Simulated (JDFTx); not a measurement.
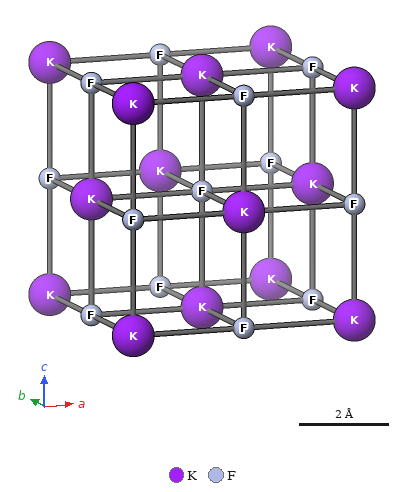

*The structure (ball-and-stick view of the cell 4 times as large as that of the calculation, set on its symmetry axes, seen slightly off an axis).*

Near neighbours in the crystal (not all of them lie inside the picture): K has 6 F at 2.67 Å; F has 6 K at 2.67 Å.

**KF: band-structure run**

System: KF (2 atoms in the cell).
Method: Kohn-Sham DFT of a periodic cell, PBEsol, PseudoDojo-SR-PBEsol-0.4.1-standard, no spin polarisation (JDFTx 1.7.0 (patched build)).

The structure derives from an entry of the Crystallography Open Database.

## Input
```
lattice Face-Centered Cubic 10.0981294922
coords-type Lattice
ion K      0.0000000000     0.0000000000     0.0000000000 1
ion F      0.5000000000     0.5000000000     0.5000000000 1

ion-species pseudo/K.upf
ion-species pseudo/F.upf
elec-cutoff 42 336
elec-ex-corr gga-PBEsol
elec-smearing Fermi 0.0018374661
elec-n-bands 14
electronic-minimize nIterations 30 energyDiffThreshold 1e-06
davidson-band-ratio 1.3
forces-output-coords Cartesian
include path.kpoints
symmetries none
fix-electron-density run.$VAR

dump-name bands.$VAR
dump End Ecomponents EigStats BandEigs Kpoints Forces
```

## File path.kpoints
```
kpoint +0.0000000000 +0.0000000000 +0.0000000000 0.020000000000
kpoint +0.0714285714 +0.0000000000 +0.0714285714 0.020000000000
kpoint +0.1428571429 +0.0000000000 +0.1428571429 0.020000000000
kpoint +0.2142857143 +0.0000000000 +0.2142857143 0.020000000000
kpoint +0.2857142857 +0.0000000000 +0.2857142857 0.020000000000
kpoint +0.3571428571 +0.0000000000 +0.3571428571 0.020000000000
kpoint +0.4285714286 +0.0000000000 +0.4285714286 0.020000000000
kpoint +0.5000000000 +0.0000000000 +0.5000000000 0.020000000000
kpoint +0.5000000000 +0.0833333333 +0.5833333333 0.020000000000
kpoint +0.5000000000 +0.1666666667 +0.6666666667 0.020000000000
kpoint +0.5000000000 +0.2500000000 +0.7500000000 0.020000000000
kpoint +0.4375000000 +0.3125000000 +0.7500000000 0.020000000000
kpoint +0.3750000000 +0.3750000000 +0.7500000000 0.020000000000
kpoint +0.3281250000 +0.3281250000 +0.6562500000 0.020000000000
kpoint +0.2812500000 +0.2812500000 +0.5625000000 0.020000000000
kpoint +0.2343750000 +0.2343750000 +0.4687500000 0.020000000000
kpoint +0.1875000000 +0.1875000000 +0.3750000000 0.020000000000
kpoint +0.1406250000 +0.1406250000 +0.2812500000 0.020000000000
kpoint +0.0937500000 +0.0937500000 +0.1875000000 0.020000000000
kpoint +0.0468750000 +0.0468750000 +0.0937500000 0.020000000000
kpoint +0.0000000000 +0.0000000000 +0.0000000000 0.020000000000
kpoint +0.0833333333 +0.0833333333 +0.0833333333 0.020000000000
kpoint +0.1666666667 +0.1666666667 +0.1666666667 0.020000000000
kpoint +0.2500000000 +0.2500000000 +0.2500000000 0.020000000000
kpoint +0.3333333333 +0.3333333333 +0.3333333333 0.020000000000
kpoint +0.4166666667 +0.4166666667 +0.4166666667 0.020000000000
kpoint +0.5000000000 +0.5000000000 +0.5000000000 0.020000000000
kpoint +0.5250000000 +0.4500000000 +0.5250000000 0.020000000000
kpoint +0.5500000000 +0.4000000000 +0.5500000000 0.020000000000
kpoint +0.5750000000 +0.3500000000 +0.5750000000 0.020000000000
kpoint +0.6000000000 +0.3000000000 +0.6000000000 0.020000000000
kpoint +0.6250000000 +0.2500000000 +0.6250000000 0.020000000000
kpoint +0.5625000000 +0.2500000000 +0.6875000000 0.020000000000
kpoint +0.5000000000 +0.2500000000 +0.7500000000 0.020000000000
kpoint +0.5000000000 +0.2916666667 +0.7083333333 0.020000000000
kpoint +0.5000000000 +0.3333333333 +0.6666666667 0.020000000000
kpoint +0.5000000000 +0.3750000000 +0.6250000000 0.020000000000
kpoint +0.5000000000 +0.4166666667 +0.5833333333 0.020000000000
kpoint +0.5000000000 +0.4583333333 +0.5416666667 0.020000000000
kpoint +0.5000000000 +0.5000000000 +0.5000000000 0.020000000000
kpoint +0.4791666667 +0.4791666667 +0.5416666667 0.020000000000
kpoint +0.4583333333 +0.4583333333 +0.5833333333 0.020000000000
kpoint +0.4375000000 +0.4375000000 +0.6250000000 0.020000000000
kpoint +0.4166666667 +0.4166666667 +0.6666666667 0.020000000000
kpoint +0.3958333333 +0.3958333333 +0.7083333333 0.020000000000
kpoint +0.3750000000 +0.3750000000 +0.7500000000 0.020000000000
kpoint +0.6250000000 +0.2500000000 +0.6250000000 0.020000000000
kpoint +0.5833333333 +0.1666666667 +0.5833333333 0.020000000000
kpoint +0.5416666667 +0.0833333333 +0.5416666667 0.020000000000
kpoint +0.5000000000 +0.0000000000 +0.5000000000 0.020000000000
```

Command:
```bash
jdftx -c 2 -i bands.in -o bands.out
```

## What the program printed
```
*************** JDFTx 1.7.0 (patched build) ***************

Input parsed successfully to the following command list (including defaults):
[... the input with its defaults ...]

---------- Initializing the Grid ----------
R =
[            0      5.04906      5.04906  ]
[      5.04906            0      5.04906  ]
[      5.04906      5.04906            0  ]
unit cell volume = 257.432
G =
[  -0.622213   0.622213   0.622213  ]
[   0.622213  -0.622213   0.622213  ]
[   0.622213   0.622213  -0.622213  ]
Minimum fftbox size, Smin = [  60  60  60  ]
Chosen fftbox size, S = [  60  60  60  ]

---------- Initializing tighter grid for wavefunction operations ----------
R =
[            0      5.04906      5.04906  ]
[      5.04906            0      5.04906  ]
[      5.04906      5.04906            0  ]
unit cell volume = 257.432
G =
[  -0.622213   0.622213   0.622213  ]
[   0.622213  -0.622213   0.622213  ]
[   0.622213   0.622213  -0.622213  ]
Minimum fftbox size, Smin = [  44  44  44  ]
Chosen fftbox size, S = [  48  48  48  ]

---------- Exchange Correlation functional ----------
Initalized PBEsol GGA exchange.
Initalized PBEsol GGA correlation.

---------- Setting up pseudopotentials ----------
Width of ionic core gaussian charges (only for fluid interactions / plotting) set to 0

Reading pseudopotential file 'pseudo/K.upf':
  'K' pseudopotential, 'PBESOL' functional
  Generated using ONCVPSP code by D. R. Hamann
  9 valence electrons, 3 orbitals, 6 projectors, 1001 radial grid points, with lMax = 2
    3S    l: 0   occupation:  2.0   eigenvalue: -1.296039
    3P    l: 1   occupation:  6.0   eigenvalue: -0.690783
    4S    l: 0   occupation:  1.0   eigenvalue: -0.084574
  WARNING: large normalization error in atomic orbital 2s (integral: 0.981092).
  Core radius for overlap checks: 1.56 bohrs.

Reading pseudopotential file 'pseudo/F.upf':
  'F' pseudopotential, 'PBESOL' functional
  Generated using ONCVPSP code by D. R. Hamann
  7 valence electrons, 2 orbitals, 5 projectors, 832 radial grid points, with lMax = 2
    2S    l: 0   occupation:  2.0   eigenvalue: -1.092210
    2P    l: 1   occupation:  5.0   eigenvalue: -0.406148
  Core radius for overlap checks: 1.56 bohrs.

Initialized 2 species with 2 total atoms.

Folded 50 k-points by 1x1x1 to 50 k-points.

---------- Setting up k-points, bands, fillings ----------
No reducable k-points.
Computing the number of bands and number of electrons
Calculating initial fillings.
nElectrons:  16.000000   nBands: 14   nStates: 50

----- Setting up reduced wavefunction bases (one per k-point) -----
average nbasis = 3342.740 , ideal nbasis = 3346.808

---------- Setting up ewald sum ----------
Optimum gaussian width for ewald sums = 2.293198 bohr.
Real space sum over 1331 unit cells with max indices [  5  5  5  ]
Reciprocal space sum over 2197 terms with max indices [  6  6  6  ]

---------- Allocating electronic variables ----------
Reading n from file 'run.n' ... done
Initializing wave functions:  linear combination of atomic orbitals
Note: number of bands (14) exceeds available atomic orbitals (9)

----------- Band structure minimization -------------
Minimization will be done independently for each quantum number.

---- Minimization of quantum number:     0  [ +0.0000000 +0.0000000 +0.0000000 ]  0.040000000 ----
BandDavidson: Iter:   0  Eband: +0.084589911731116
BandDavidson: Iter:   1  Eband: +0.047442497740247  dEband: -3.714741e-02
BandDavidson: Iter:   2  Eband: +0.029845161084363  dEband: -1.759734e-02
BandDavidson: Iter:   3  Eband: +0.024272114416446  dEband: -5.573047e-03
[... 871 lines of inner loops ...]
BandDavidson: Iter:  13  Eband: +0.027174678803257  dEband: -2.589372e-06
BandDavidson: Iter:  14  Eband: +0.027173773185803  dEband: -9.056175e-07
BandDavidson: Converged (dEband<1.000000e-06)
	FillingsUpdate:  mu: +0.100000000  nElectrons: 16.000000

Dumping 'bands.eigStats' ...
	eMin: -0.900769 at state 0 ( [ +0.000000 +0.000000 +0.000000 ] spin 0 )
	HOMO: +0.052745 at state 20 ( [ +0.000000 +0.000000 +0.000000 ] spin 0 )
	mu  : +0.100000
	LUMO: +0.275526 at state 0 ( [ +0.000000 +0.000000 +0.000000 ] spin 0 )
	eMax: +0.602508 at state 9 ( [ +0.500000 +0.166667 -0.333333 ] spin 0 )
	HOMO-LUMO gap: +0.222781
	Optical gap  : +0.222782 at state 20 ( [ +0.000000 +0.000000 +0.000000 ] spin 0 )
Done!
```

## Key numbers

```csv
quantity,value
outcome,converged
space group (tolerance 0.01 Å),Fm-3m (225)
electrons treated,16
gap on the band path,6.06 eV
hardware,"2 threads of Arm Neoverse V1, 112 GiB of memory available, shared host"
wall time,35 s (CPU time 63 s)
peak memory,0.11 GiB
```

## Remarks

Notes on the run: WARNING: large normalization error in atomic orbital 2s (integral: 0.981092).
